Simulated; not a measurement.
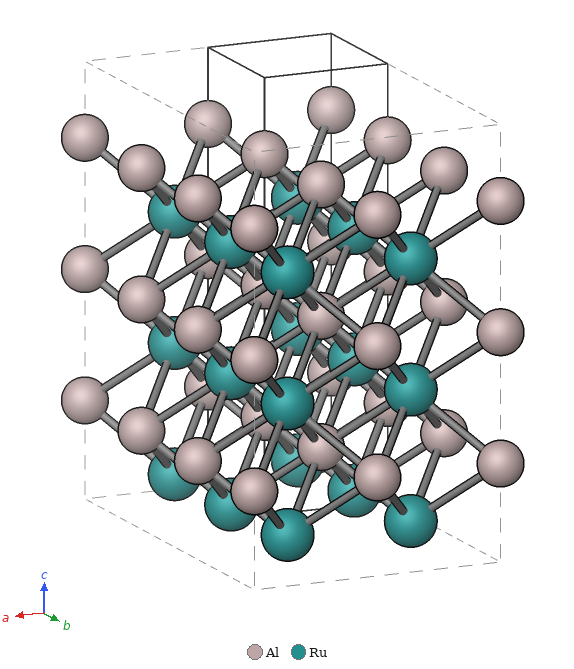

Ball-and-stick representation of a periodic structure, projected from a general direction. A block of 2×3×1 cells is shown, with one conventional unit cell in solid outline. Cell: a = 3.004 Å, b = 3.004 Å, c = 10.012 Å, α = 90.00°, β = 90.00°, γ = 90.00°.

Explain the picture.

- The formula is AlRu.
- Space group: P4mm (No. 99). Lattice: primitive tetragonal.
- Cell content 3 Al, 3 Ru; Z = 3.
- Al takes three kinds of site: 1a with eight Ru in a cubic arrangement at about 2.6 Å; 1a with eight Ru in a cubic arrangement at about 2.6 Å; 1a with four Ru at about 2.6 Å. Ru takes three kinds of site: 1b with four Al at about 2.6 Å; 1b with eight Al in a cubic arrangement at about 2.6 Å; 1b with eight Al in a cubic arrangement at about 2.6 Å. Some metal-metal contacts may not be counted.
- The contacts within bonding distance build AlRu layers parallel to (001).

The structure was taken from a structure as deposited in the Crystallography Open Database. The crystal was then opened or pressed together across a cut. A calculation with the program used it as input.

At this level of theory the cell isn't at rest (stretched, at -8 GPa and forces up to 1.2 eV/Å), so its distances can differ from those at equilibrium, the more so the softer the solid.

The PBE single point behind this (6 atoms in its input) took 27 s of wall time on 2 threads of Arm Neoverse V2, with a peak memory of 0.78 GiB. The command was `dft run input.yaml --threads 2 --pin off --max-ram 5120MiB --backend cpu --events-out ev --progress --plain --runs-dir out`. The host was shared, and the program was a development build.
